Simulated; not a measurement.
Given this structure:

```
Y Cu Te
1.0
     4.36518    0.00000    0.00000
    -2.18259    3.78036    0.00000
     0.00000    0.00000    6.91373
Y Cu Te
1 1 2
Direct
  0.00000 0.00000 0.99075
  0.33333 0.66667 0.36364
  0.33333 0.66667 0.74523
  0.66667 0.33333 0.26638
```

**Describe what this structure looks like.**

Chemical formula YCuTe₂. Symmetry: P3m1 (No. 156), primitive hexagonal lattice. The cell comprises 1 formula unit: 1 Y, 1 Cu, 2 Te. Each Y has six Te in an octahedral arrangement at 3.04 to 3.16 Å. Cu is coordinated by four Te in a distorted tetrahedral arrangement at 2.61 to 2.64 Å. Te takes two kinds of site: 1b with three Y and one Cu (3.04 Å to Y, 2.64 Å to Cu); 1c with three Y and three Cu (3.16 Å to Y, 2.61 Å to Cu). The bonds build a three-dimensional framework.

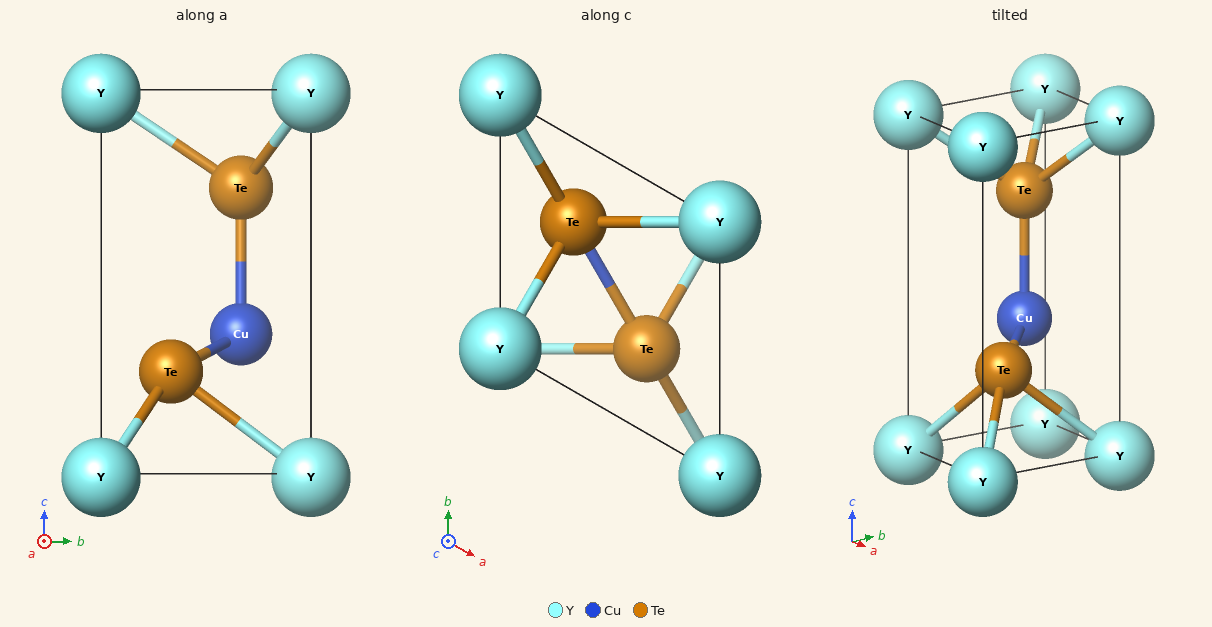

Drawn in the ball-and-stick manner and seen along the a axis, along the c axis and slightly off an axis. Atoms at the boundary of the conventional unit cell (the box) are drawn once for each face, edge or corner they touch. Colours: yttrium light teal, copper blue, tellurium orange.

The starting point was a structure listed in the Materials Project. Earlier steps of the study may have refined or changed the cell and positions. A calculation with the program used it as input.

Run time: the PBE single point behind this (4 atoms in its input) took 5.1 s (wall time) on 2 threads of Intel Xeon 6975P-C (Granite Rapids), with a peak memory of 0.52 GiB. The command was `dft run input.yaml --threads 2 --pin off --max-ram 5120MiB --backend cpu --events-out ev --progress --plain --runs-dir out`. The host was shared, so the time is rough. The program was a development build.
